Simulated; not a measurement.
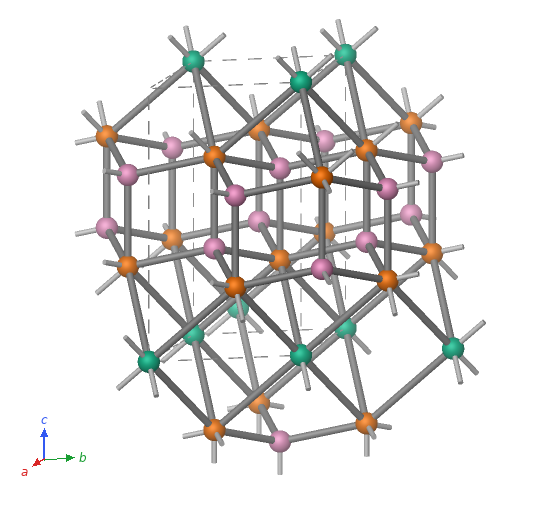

The picture shows a finite piece of the underlying net of a crystal structure, nodes on the atoms' positions. Nodes are coloured by topological kind. Edges to nodes outside the piece are drawn as stubs.

Describe the net.

Answer. A trinodal (4,6,7)-connected, three-periodic net.

Give point symbol and coordination sequence of each kind of node.

Answer. 4-connected node: 4^6, sequence 4, 18, 31, 83; 6-connected node: 4^12.6^3, sequence 6, 24, 30, 74; 7-connected node: 4^12.6^9, sequence 7, 15, 46, 53.

The net was derived as follows. System Y₂SeO₂ (space group P-3m1, No. 164); source of the atomic positions: the input geometry of an electronic-structure calculation (not necessarily at equilibrium). Bonds are taken as O–Y below 2.6 Å and Se–Y below 3.3 Å. Simplification: prune 0- and 1-connected atoms, fold 2-connected ones into links. O is a 4-connected node; Se is a 6-connected node; Y is a 7-connected node, in the ratio 2:1:2.

Timing: the PBE single point behind this (5 atoms in its input) took 21 s on one thread of Arm Neoverse N1. The command was `dft run input.yaml --threads 1 --pin off --max-ram 1228MiB --backend cpu --events-out ev --progress --plain --runs-dir out`. The host was shared with other jobs. The program was a development build.
